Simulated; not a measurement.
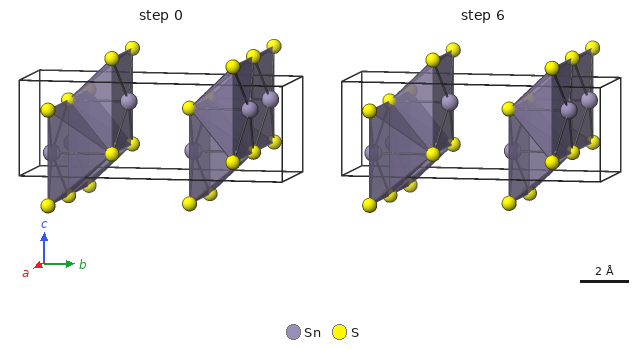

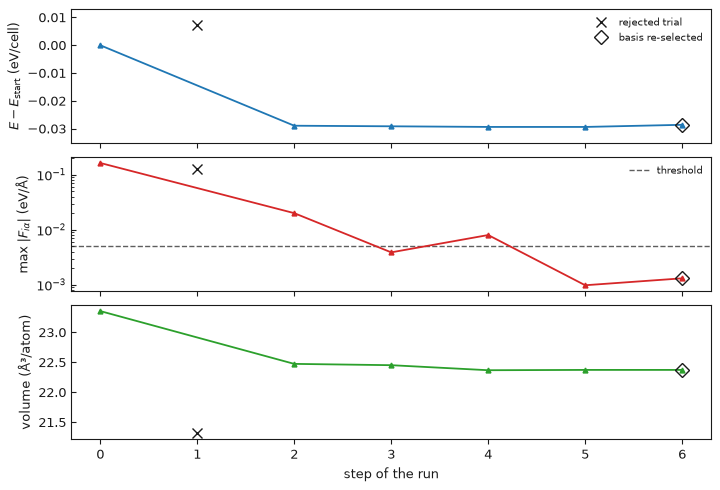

First and last geometry of a relaxation of crystalline SnS (set up in Cmcm), with the history of the run. Style: polyhedral. Shown: the conventional cell (2 times the calculation's cell), slightly off an axis. Lengths and directions refer to the drawn axes.

Case: relaxed again under DFT LDA, scalar-relativistic, plane waves, PAW.

The calculation used DFT LDA, scalar-relativistic, plane waves, PAW. (plane-wave cutoff 420 eV; k-point mesh 10 × 10 × 10; occupations gaussian; smearing width 0.02 eV; no spin polarisation; cell and atoms relaxed; force threshold 0.005 eV/Å; at most 50 steps)

Did the run converge, and what did it change?

It converged. The largest moves relative to the cell, 0.009 Å, are those of Sn atoms. By element the largest moves are Sn 0.009 Å, S 0.007 Å. The volume changes by −4.2 %, with a 4.055 → 4.002 Å (−1.3 %), b 11.345 → 11.176 Å (−1.5 %), c 4.061 → 4.001 Å (−1.5 %). Near-neighbour distances that change, for instance: S–Sn 2.883 → 2.843 Å, S–Sn 2.598 → 2.575 Å. The space group stays Cmcm (No. 63). Over 4 accepted moves (6 points after the start) the energy falls by 28.6 meV per cell of the calculation. The largest force component goes from 0.16 to 0.0013 eV/Å. Pressure: −2.43 GPa at the start and 0.01 GPa at the end. The line search rejected the trial step at point 1 of the run. At 1 point the geometry stayed and the basis and grid were re-selected for the new cell (energy shift of 0.8 meV per cell of the calculation at most each time).

```
step  E − E(0), meV/atom  largest force component, eV/Å  pressure, GPa  volume, Å³/atom                      note
   0                0.00                         0.1638          -2.43           23.355                          
   1                1.82                         0.1282           3.14           21.315                  rejected
   2               -7.23                         0.0200          -0.22           22.474                          
   3               -7.28                         0.0039          -0.15           22.452                          
   4               -7.34                         0.0080          -0.01           22.368                          
   5               -7.34                         0.0010           0.01           22.374                          
   6               -7.15                         0.0013           0.01           22.374  same geometry, new basis
```

Cost: the LDA cell relaxation behind this (4 atoms in its input) took 1.9 min of wall time on one thread of Intel Xeon Platinum 8488C (Sapphire Rapids), with a peak memory of 0.67 GiB. The command was `dft run input.yaml --threads 1 --pin off --max-ram 2560MiB --backend cpu --events-out ev --progress --plain --runs-dir out`. The host was shared with other jobs. The program was a development build.
